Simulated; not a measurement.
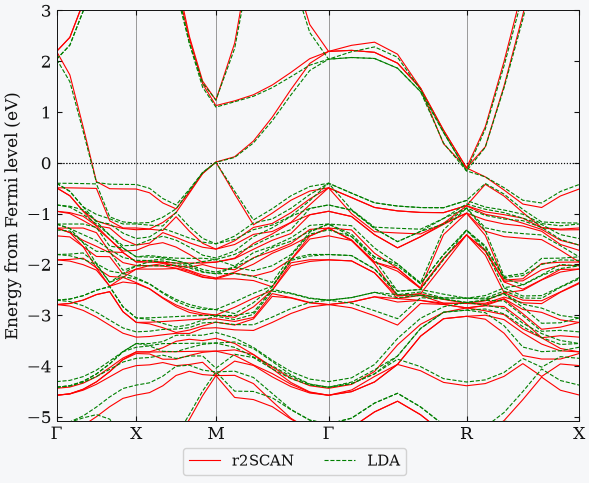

Band structures of PdCu3, space group Pm-3m, 4 atoms in the cell (cubic a = 3.690 Å), by two methods on the same cell. Each is counted from its own Fermi level.

> How do the methods compare?

Both give a metal. Levels within 1 eV of the Fermi level in either run differ by 0.08 eV on average and by 0.13 eV at most (between Γ and X). Filled levels 1 to 5 eV under it lie 0.11 eV higher on average in LDA than in r2SCAN.

Settings. r2SCAN: all-electron LAPW, no spin polarisation, no spin-orbit coupling, 7×7×7 k mesh, Fermi-Dirac smearing of 0.05 eV. LDA: all-electron LAPW, no spin polarisation, no spin-orbit coupling, 7×7×7 k mesh, Fermi-Dirac smearing of 0.05 eV.

The cell is at −2 GPa in r2SCAN and −11 GPa in LDA.

Timing: of two timed runs behind this (inputs of 4 atoms), the shorter took 14 s of wall time and the longer 16 s, on 2 threads of Arm Neoverse V2. The hosts were shared, so the times are rough. The program was a development build.
